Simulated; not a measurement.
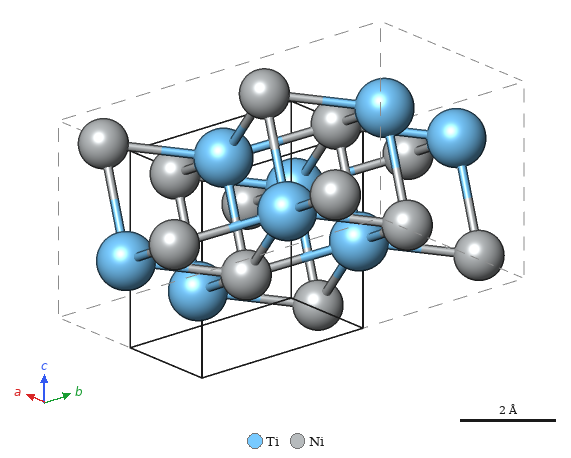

The figure gives a ball-and-stick picture of the atoms, viewed from a general direction. A 2×2×1 array of cells is drawn; the conventional unit cell has the solid edges. Cell: a = 2.939 Å, b = 3.997 Å, c = 4.781 Å, α = 90.00°, β = 102.95°, γ = 90.00°.

What structure is drawn here?

- Chemical formula TiNi.
- Space group: P2_1/m (No. 11). Lattice: primitive monoclinic.
- One cell contains 2 Ti, 2 Ni, 4 atoms in all.
- Ti is linked to seven Ni at about 2.5 to 2.6 Å. The coordination shell of Ni holds seven Ti and two Ni (about 2.5 to 2.6 Å to Ti, 2.5 Å to Ni). Not all metal-metal contacts are counted.
- The bonds build a three-dimensional framework.

Its origin is a structure as deposited in the Crystallography Open Database. Earlier steps of the study may have refined or changed the cell and positions. It was run through an electronic-structure code as a DFT input.

At this level of theory the cell isn't at rest (stretched, at -5 GPa), so its distances can differ from those at equilibrium, the more so the softer the solid.

Cost: the PBEsol single point behind this (4 atoms in its input) needed 11 s of wall time on 4 threads of Intel Xeon Platinum 8259CL (Skylake/Cascade Lake), with a peak memory of 0.71 GiB. The host was shared with other jobs. The program was a development build.
